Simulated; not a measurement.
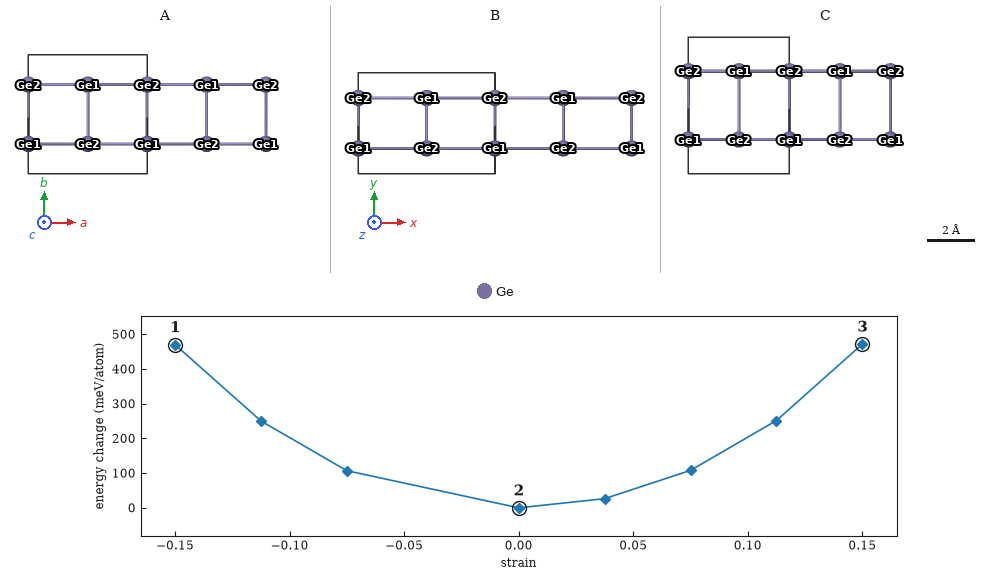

A scan of solid Ge (Imma): the cell is strained along x and oppositely along y, with the atoms kept at their fractional coordinates. x, y and z are the Cartesian axes of the input. The frames are shuffled; the numbered points of the plot belong to them. Style: ball-and-stick. Shown: the conventional cell (2 times the calculation's cell), repeated 2 × 1 × 2 with one cell outlined, along the c axis. Lengths and directions refer to the drawn axes.

These are results of DFT PBEsol, scalar-relativistic, plane waves, PAW, not measurements. Settings: plane-wave cutoff 420 eV; k-point mesh 24 × 24 × 24; occupations gaussian; smearing width 0.15 eV; no spin polarisation. Energies (free energies at the smearing named) are counted from the relaxed crystal.

Match the frames to the points.

Answer. Point 1 is frame C (the strain −0.15, 470 meV/atom); 2 is frame A (the strain 0.00, 0 meV/atom); 3 is frame B (the strain 0.15, 472 meV/atom). The lowest computed point lies at the strain 0.00 (0 meV/atom). At the ends of the scan the energy is 470 meV/atom (−0.15) and 472 meV/atom (0.15). The distortion keeps the space group Imma. At the strain −0.15 the cell of the drawing goes a 5.128 → 4.358 Å, b 5.124 → 5.893 Å.

Timing: 8 of the runs behind this (PBEsol single point; inputs of 2 atoms) took 26 to 42 s of wall time each (median 29 s), on one thread of Intel Xeon 6975P-C (Granite Rapids). Launch command: `dft run input.yaml --threads 1 --pin off --max-ram 2560MiB --backend cpu --events-out ev --progress --plain --runs-dir out`. The hosts were shared, so the times are rough. The program was a development build.
